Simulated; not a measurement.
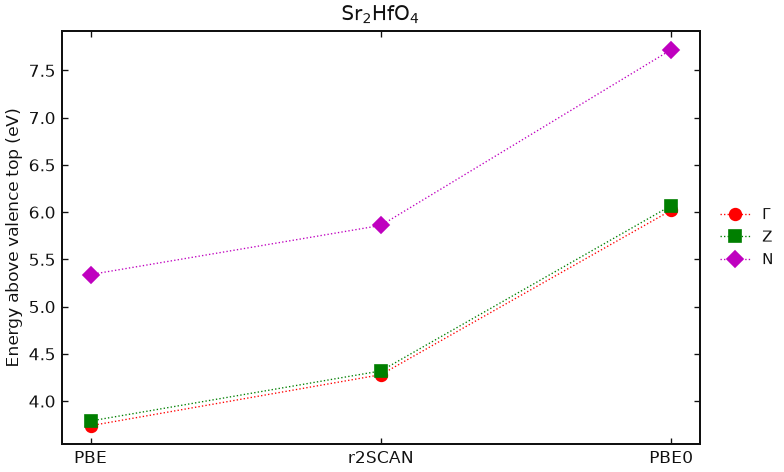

Lowest conduction level at each named k point, counted from the valence-band top at X, by several methods on one cell of Sr₂HfO₄, space group I4/mmm, 7 atoms in the primitive cell, relaxed with r2SCAN; a = 4.090 Å, c = 12.745 Å (tetragonal axes). All runs are without spin-orbit coupling and carry no moments. In reduced coordinates of the cell that was run, Z is (0.5, 0.5, −0.5), N is (0, 0.5, −0.5) and X is (−0.5, 0.5, 0).

```
method  program  Γ (eV)  Z (eV)  N (eV)
   PBE  unnamed    3.74    3.79    5.34
r2SCAN  unnamed    4.28    4.32    5.86
  PBE0  unnamed    6.02    6.07    7.72
```

Question: Estimate the HSE06 values. It was run as: HSE06, built-in PAW set, 6×6×6 k mesh, 420 eV cutoff, fixed occupations.

Answer: HSE06 screens off the long-range part of PBE0's exact exchange, so it lies between PBE and PBE0, here 0.75 eV under PBE0 at Γ. HSE06 gives 5.27 eV at Γ, 5.32 eV at Z and 6.95 eV at N, which is +1.53 eV from PBE at Γ.

Question: Does HSE06 shift these levels rigidly from PBE?

Answer: The shifts are +1.53 eV at Γ, +1.53 eV at Z and +1.61 eV at N, and at points that aren't plotted +1.56 eV (X), +1.56 eV (P), +1.62 eV (Σ) and +1.56 eV (Y): over the named points that both runs hold, a spread of 0.10 eV on a mean of 1.56 eV, so one shift describes them well.

Question: How do the methods rank at Γ?

Answer: From low to high: PBE 3.74, r2SCAN 4.28, HSE06 5.27, PBE0 6.02 eV.

Settings. PBE: built-in PAW set, 8×8×8 k mesh, 420 eV cutoff, Fermi-Dirac smearing of 0.02 eV. r2SCAN: built-in PAW set, 8×8×8 k mesh, 500 eV cutoff, fixed occupations. PBE0: built-in PAW set, 6×6×6 k mesh, 420 eV cutoff, fixed occupations.

Spin-orbit coupling is left out, which matters for Hf. The cell comes from a database of computed structures, and whether it is the stable form of this composition wasn't checked. r2SCAN, HSE06 and PBE0: the PAW data sets were made with another functional. LDA, GGA and most meta-GGA functionals understate gaps. In reduced coordinates of the cell that was run, X is (−0.5, 0.5, 0), P is (−0.25, 0.75, −0.25), Σ is (−0.276, 0.276, −0.276) and Y is (−0.5, 0.5, −0.052).

Wall-clock times with 7 atoms in the input: PBE band structure, 3.2 s; r2SCAN single point, 4 s; PBE0 single point, 2.3 min; HSE06 single point, 2.3 min. They ran on 4 threads of AMD EPYC 9R45 (Zen 5). Launch command: `dft run input.yaml --threads 4 --pin off --max-ram 6451MiB --backend cpu --events-out ev --progress --plain --runs-dir out`. This isn't a like-for-like benchmark. The hosts were shared, and the program was a development build.
